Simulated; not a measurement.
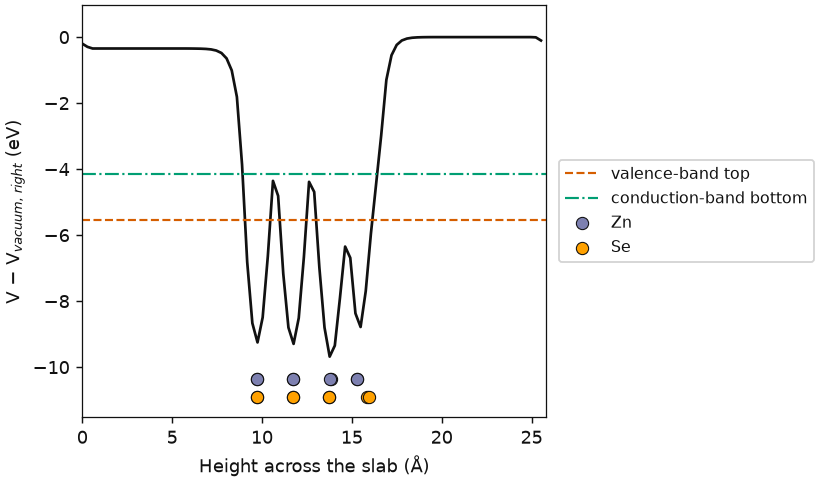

Describe the figure.

Plane-averaged electrostatic potential energy of an electron across the slab; circles at the bottom mark the heights of the atoms. System: a (110) slab cut from ZnSe (F-43m), ended by ZnSe planes, 16 atoms in the cell, the slab at its places in the relaxed adsorbed structure. Level of theory: DFT PBE+D3(BJ), scalar-relativistic, plane waves, PAW, no spin polarisation, 2×3×1 k mesh, 420 eV cutoff, Gaussian smearing of 0.05 eV.

From the vacuum level at the right face the ionisation potential is 5.55 eV and the electron affinity 4.15 eV; at the left face they are 5.20 and 3.80 eV. The slab's gap, their difference before rounding, is 1.40 eV. The vacuum levels differ by 0.35 eV, so the slab carries a dipole along its normal. The outermost atoms are 6.2 Å apart, which leaves 19.6 Å of vacuum in a cell 25.8 Å high.

The atoms aren't at rest in this cell (largest force 1.4 eV/Å), so the relaxed material can differ.

Run time: the PBE+D3(BJ) single point behind this (16 atoms in its input) took 33 s of wall time on 4 threads of Arm Neoverse V1, with a peak memory of 2.5 GiB. The host was shared, and the program was a development build.
